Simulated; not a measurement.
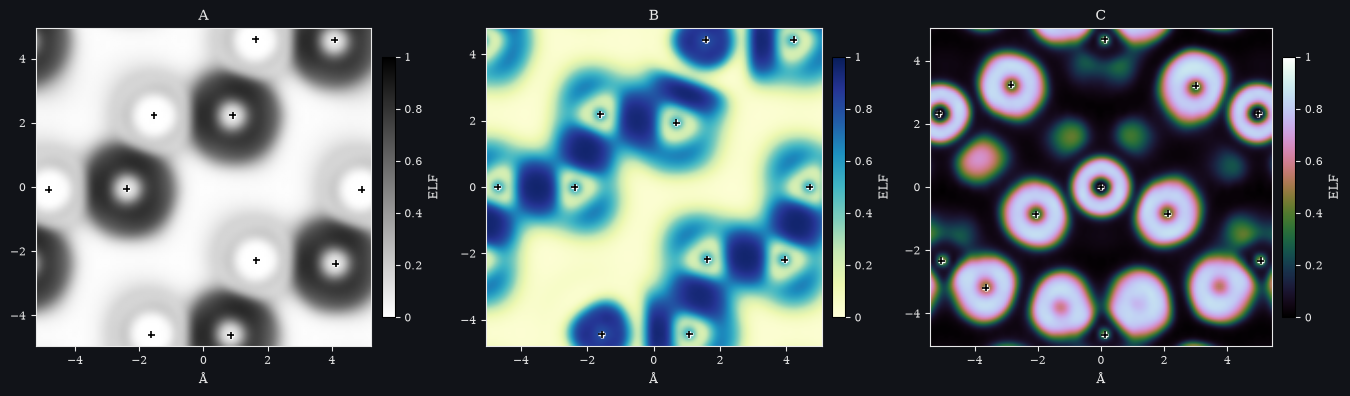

The ELF of 3 systems, each on a plane through atoms (crosses mark nuclei in the plane).

All numbers below come from DFT PBEsol, scalar-relativistic, plane waves, PAW.

System 1: Zn$_{16}$Se$_{15}$ (cell with a defect), the (11̄0) plane of the calculation cell. The program warned that a starting moment wasn't kept; spin-polarised, but the moments vanished.

```yaml
crystal:
  lattice:
    - [5.63325, -5.63325, 5.63325]
    - [-5.63325, 5.63325, 5.63325]
    - [-5.63325, -5.63325, -5.63325]
  atoms:
    - { symbol: Zn, position: [0.24988, 0.70387, 0.00020] }
    - { symbol: Zn, position: [0.50610, 0.75862, 0.74855] }
    - { symbol: Zn, position: [0.75081, 0.74568, 0.50006] }
    - { symbol: Zn, position: [0.05945, 0.01712, 0.99943] }
    - { symbol: Zn, position: [0.25092, 0.01999, 0.81944] }
    - { symbol: Zn, position: [0.99866, 0.75803, 0.25735] }
    - { symbol: Zn, position: [0.74937, 0.24517, 0.99971] }
    - { symbol: Zn, position: [0.50123, 0.00983, 0.50844] }
    - { symbol: Zn, position: [0.75780, 0.00977, 0.25170] }
    - { symbol: Zn, position: [0.99844, 0.24752, 0.74770] }
    - { symbol: Zn, position: [0.50156, 0.49944, 0.99972] }
    - { symbol: Zn, position: [0.25046, 0.24545, 0.49993] }
    - { symbol: Zn, position: [0.74166, 0.50099, 0.74324] }
    - { symbol: Zn, position: [0.43598, 0.20372, 0.18449] }
    - { symbol: Zn, position: [0.99338, 0.50227, 0.49216] }
    - { symbol: Zn, position: [0.25046, 0.49956, 0.25246] }
    - { symbol: Se, position: [0.48705, 0.00378, 0.75622] }
    - { symbol: Se, position: [0.74664, 0.99716, 0.49697] }
    - { symbol: Se, position: [0.00320, 0.24865, 0.99997] }
    - { symbol: Se, position: [0.25014, 0.24762, 0.75315] }
    - { symbol: Se, position: [0.00582, 0.00338, 0.23805] }
    - { symbol: Se, position: [0.75317, 0.50052, 0.00019] }
    - { symbol: Se, position: [0.49391, 0.24731, 0.48082] }
    - { symbol: Se, position: [0.73199, 0.24782, 0.24415] }
    - { symbol: Se, position: [0.99343, 0.49704, 0.74352] }
    - { symbol: Se, position: [0.50641, 0.75375, 0.00008] }
    - { symbol: Se, position: [0.24985, 0.50026, 0.50336] }
    - { symbol: Se, position: [0.76733, 0.76509, 0.76163] }
    - { symbol: Se, position: [0.49703, 0.49495, 0.24685] }
    - { symbol: Se, position: [0.01355, 0.76715, 0.51987] }
    - { symbol: Se, position: [0.24999, 0.75347, 0.25680] }
```

System 2: Zr$_{5}$Si$_{6}$O$_{24}$ (cell charge −4, with a compensating background) (cell with a defect), the (110) plane of the calculation cell. The program warned that a starting moment wasn't kept; spin-polarised, but the moments vanished.

```
CELL_PARAMETERS angstrom
0.00000 -6.61617 0.00000
6.61617 0.00000 0.00000
-3.30809 3.30809 8.96541
ATOMIC_POSITIONS crystal
Zr 0.33545 0.33435 0.67164
Zr 0.99678 0.99568 0.99430
Zr 0.59008 0.08899 0.18090
Zr 0.24215 0.74105 0.48504
Zr 0.91612 0.41501 0.83297
Si 0.50389 0.50279 0.00850
Si 0.16612 0.16501 0.33297
Si 0.82834 0.82724 0.65743
Si 0.08504 0.58394 0.17082
Si 0.74719 0.24609 0.49512
Si 0.41612 0.91501 0.83297
O 0.62503 0.43891 0.88080
O 0.28493 0.10375 0.21049
O 0.99218 0.78311 0.56925
O 0.02134 0.70337 0.04347
O 0.68941 0.37219 0.37965
O 0.35969 0.05086 0.72016
O 0.02139 0.33715 0.04347
O 0.68951 0.00453 0.37965
O 0.35974 0.66635 0.72017
O 0.92483 0.10381 0.21049
O 0.57632 0.78318 0.56925
O 0.25504 0.43896 0.88080
O 0.54795 0.33895 0.09669
O 0.22732 0.04620 0.45544
O 0.89217 0.70610 0.78514
O 0.95895 0.64162 0.28629
O 0.62776 0.30974 0.62247
O 0.28027 0.97139 0.94577
O 0.32660 0.64173 0.28629
O 0.99398 0.30979 0.62247
O 0.66477 0.97144 0.94577
O 0.22740 0.40630 0.45545
O 0.89222 0.07609 0.78513
O 0.54802 0.75481 0.09669
```

System 3: LuSi$_{31}$ (cell charge −1, with a compensating background) (cell with a defect), the (11̄0) plane of the calculation cell. 

```xyz
32
Lattice="-5.4338 -5.4338 -5.4338 5.4338 5.4338 -5.4338 5.4338 -5.4338 5.4338" Properties=species:S:1:pos:R:3 pbc="T T T"
Lu    4.0754   -1.3585   -4.0754
Si    4.0746   -4.1154   -1.3184
Si    6.8323   -1.3576   -1.3184
Si   -1.3585   -1.3585   -4.0754
Si    6.7522   -4.0353    1.3576
Si    4.0754    4.0754   -4.0754
Si   -1.3593   -4.0353   -1.3985
Si    1.3184   -1.3593   -1.3184
Si   -1.3576   -4.0353   -6.7522
Si    1.3184   -1.3576   -6.8323
Si    1.3985   -4.0353    1.3593
Si    4.0754   -1.3585    1.3585
Si    1.3184   -4.1154   -4.0746
Si    4.0761   -4.1155    4.0353
Si    1.3986   -6.7931   -1.3986
Si   -4.0353   -4.1155   -4.0761
Si    2.5474   -2.8864   -5.6033
Si    2.7386   -5.4419   -2.7386
Si    5.6033   -2.8864   -2.5474
Si    2.7250   -8.1291    0.0217
Si   -0.0081   -0.0217   -5.4122
Si    2.7386    2.7250   -5.4122
Si   -2.6952   -5.4555   -2.7250
Si   -0.0081   -2.6952   -2.7386
Si    2.5474    0.1695   -2.5474
Si    5.4122    2.7250   -2.7386
Si    0.1695   -5.2644   -0.1695
Si    2.7386   -2.6952    0.0081
Si    5.4122   -0.0217    0.0081
Si    2.7250   -5.4555    2.6952
Si   -0.0217   -8.1291   -2.7250
Si    5.4122   -5.4419   -5.4122
```

> Match each panel to its system.

Panel A is system 1, Zn$_{16}$Se$_{15}$: the plane holds Zn and Se. Zn–Se (2.44 Å): the ELF is about 0.60 at the midpoint. Panel B is system 3, LuSi$_{31}$: the plane holds Lu and Si. Si–Si (2.31 Å): the ELF peaks at about 0.95 between the atoms; a shared electron pair. Panel C is system 2, Zr$_{5}$Si$_{6}$O$_{24}$: the plane holds Zr, Si and O. Si–O (1.66 Å): the ELF peaks at about 0.85 between the atoms (a shared but strongly polarised pair).

Timing: 3 timed runs behind this (PBEsol relaxation; inputs of 31 to 35 atoms) took 13 s to 12 min of wall time each, on 8 threads of Arm Neoverse V1 or Arm Neoverse V2. Launch command: `dft run input.yaml --threads 8 --pin off --max-ram 16384MiB --backend cpu --events-out ev --progress --plain --runs-dir out`. The hosts were shared, so the times are rough. The program was a development build.
